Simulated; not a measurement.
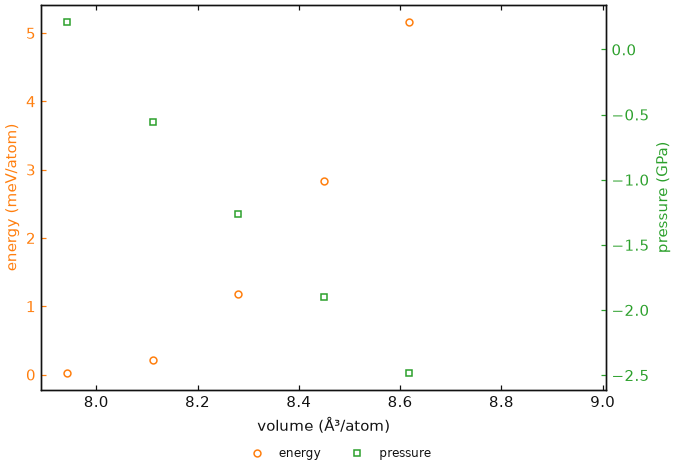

The picture above shows the energy and pressure against volume for LiH, space group Fm-3m (No. 225).

Starting cell:
```xyz
2
Lattice="0.0000 2.0368 2.0368 2.0368 0.0000 2.0368 2.0368 2.0368 0.0000" Properties=species:S:1:pos:R:3 pbc="T T T"
Li    0.0000    0.0000    0.0000
H     2.0368    2.0368    2.0368
```

Calculation: plane-wave DFT, no spin polarisation; energies at scaled volumes of the given cell, shape and fractions fixed, counted from the fit's minimum, third-order Birch-Murnaghan fit. Level: r2SCAN0.

| setting | value |
| --- | --- |
| k mesh | 6×6×6 |
| occupations | Methfessel–Paxton |
| smearing width | 0.01 eV |
| potentials | JTH PAW |
| wave cutoff | 1170 eV |
| density cutoff | 4680 eV |

The points at volume 8.7871 Å³/atom and 8.9561 Å³/atom are left out of the plot. What values does the calculation give there?

```
volume (Å³/atom)  energy (meV/atom)  pressure (GPa)
          8.7871               8.07           -3.02
          8.9561              11.52           -3.51
```

Note: coarse k mesh.

The r2SCAN0 equation of state behind this (2 atoms in its input) took 2.9 min of wall time on one thread of Arm Neoverse V2. The host was shared, so the time is rough. The program was a development build.
